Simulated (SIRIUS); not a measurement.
# H: 7 runs along one coordinate

System: H (I4/mmm, 2 atoms in the cell).
Method: Kohn-Sham DFT of a periodic cell, PBE, dojo-sr-pbe-0.4.1-standard, no spin polarisation (SIRIUS 7.10.0).

The 7 runs differ only in the geometry, by an even scaling of the cell at fixed fractional positions. The structure derives from a Materials Project entry.

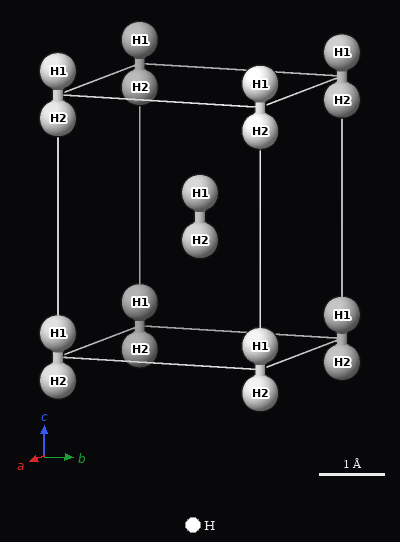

Figure 1. The structure of run 4 (ball-and-stick view of the cell 2 times as large as that of the calculation, set on its symmetry axes, seen slightly off an axis; atoms are numbered from 1 in the order of the input).

**Input of run 4**
```
{
  "control": {
    "processing_unit": "cpu",
    "verbosity": 2,
    "num_bands_to_print": 7,
    "print_forces": true,
    "print_stress": true
  },
  "parameters": {
    "electronic_structure_method": "pseudopotential",
    "xc_functionals": ["XC_GGA_X_PBE", "XC_GGA_C_PBE"],
    "gk_cutoff": 8.5,
    "pw_cutoff": 17.0,
    "ngridk": [11, 11, 11],
    "shiftk": [0, 0, 0],
    "smearing": "fermi_dirac",
    "smearing_width": 0.0018374661,
    "num_bands": 7,
    "num_mag_dims": 0,
    "num_dft_iter": 100,
    "energy_tol": 1e-08,
    "density_tol": 1e-06
  },
  "iterative_solver": {
    "type": "davidson",
    "min_tolerance": 1e-10
  },
  "mixer": {
    "type": "anderson",
    "beta": 0.7,
    "max_history": 8
  },
  "settings": {
    "tol_ne": 1e-10
  },
  "unit_cell": {
    "lattice_vectors": [
      [-0.535986089023, 0.535986089023, 0.652255950336],
      [0.535986089023, -0.535986089023, 0.652255950336],
      [0.535986089023, 0.535986089023, -0.652255950336]
    ],
    "lattice_vectors_scale": 5.963842988,
    "atom_coordinate_units": "lattice",
    "atom_types": ["H"],
    "atom_files": {
      "H": "H.json"
    },
    "atoms": {
      "H": [
        [0.09013771, 0.09013771, 0.0],
        [0.90986229, 0.90986229, 0.0]
      ]
    }
  }
}
```

Command:
```bash
upf_to_json H.upf
OMP_NUM_THREADS=1 sirius.scf --input=sirius.json --output=out.json --task=0
```

Lattice vectors (Å) and fractional positions of run 4:
```
  -1.691534    1.691534    2.058474
   1.691534   -1.691534    2.058474
   1.691534    1.691534   -2.058474
H   0.090138  0.090138  0.000000
H   0.909862  0.909862  0.000000
```

Run 3 has the same physical settings and fractional positions; its lattice vectors (Å) are:
```
  -1.680182    1.680182    2.044658
   1.680182   -1.680182    2.044658
   1.680182    1.680182   -2.044658
```

**Results, with one run withheld**

| run | volume per atom (Å³) | free energy per atom, from the lowest run given (meV) | pressure (GPa) | gap on the mesh (eV) |
| --- | --- | --- | --- | --- |
| 1 | 11.073 | 7.13 | 1.87 | 9.12 |
| 2 | 11.309 | 4.62 | 1.46 | 9.10 |
| 3 | 11.544 | ? | ? | ? |
| 4 | 11.780 | 1.31 | 0.73 | 9.06 |
| 5 | 12.015 | 0.42 | 0.41 | 9.04 |
| 6 | 12.251 | 0.00 | 0.10 | 9.01 |
| 7 | 12.487 | 0.01 | −0.18 | 8.99 |

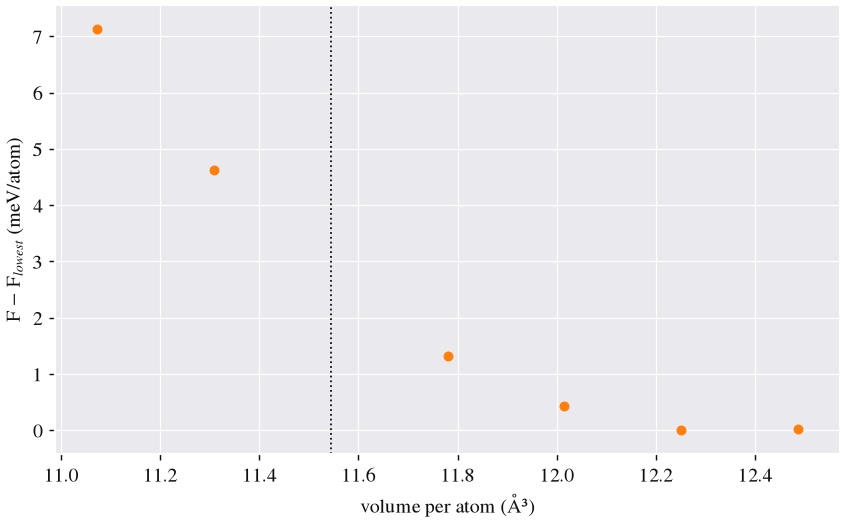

Figure 2. Free energy per atom of the runs given; the dotted line marks run 3.

What should run 3 give?

A cubic polynomial in V^(−2/3) (the Birch–Murnaghan form), fitted to the 6 runs given, misses them by under 0.01 meV per atom. With x = V^(−2/3) − 0.19292 Å⁻², it reads F = 1.2073 + 423.14 x + 34962 x² − 1.1766e+05 x³ (meV per atom). At run 3 it gives 2.70 meV per atom, and the run itself gives 2.70. The slope of the fit gives a pressure −dF/dV of 1.12 GPa there, and the run prints 1.09 GPa. The fit has its minimum at 12.362 Å³ per atom, where V d²F/dV² gives 14.9 GPa. Cell shape and fractional positions are held, so this is the stiffness under even scaling; the relaxed bulk modulus wasn't computed. The gap on the mesh goes, without turning, from 9.12 eV in run 1 to 8.99 eV in run 7; run 3 has 9.08 eV. These are gaps of this functional on this mesh, which can miss the band edges; they aren't the measured gap.

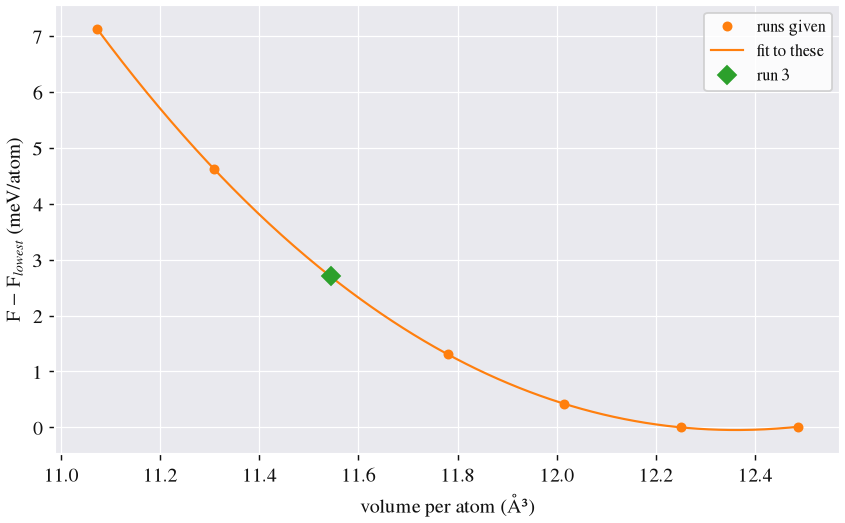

Figure 3. The fit and the withheld run.

**Some lines of the output (run 3)**
```
[...]
[find] Total energy                   :      -1.16676714 (Ha),      -2.33353427 (Ry)
[find] Free energy (E-TS)             :      -1.16676714 (Ha),      -2.33353427 (Ry)
[find] band gap (eV)                  :       9.07860828
[find] Efermi                         :      -0.07069005
[find] band gap (eV)                  :       9.07875045
[find] Efermi                         :      -0.07085114
[find] band gap (eV)                  :       9.07877796
[find] Efermi                         :      -0.07085248
[find] band gap (eV)                  :       9.07877967
[find] Efermi                         :      -0.07085272
[find] band gap (eV)                  :       9.07878257
[find] Efermi                         :      -0.07085282
[find] band gap (eV)                  :       9.07878179
[find] Efermi                         :      -0.07085280
```

Timing: 7 timed runs behind this (PBE single point; inputs of 2 atoms) needed 23 to 24 s of wall time each (median 24 s), on one thread of Arm Neoverse V1. The hosts were shared, so the times are rough.
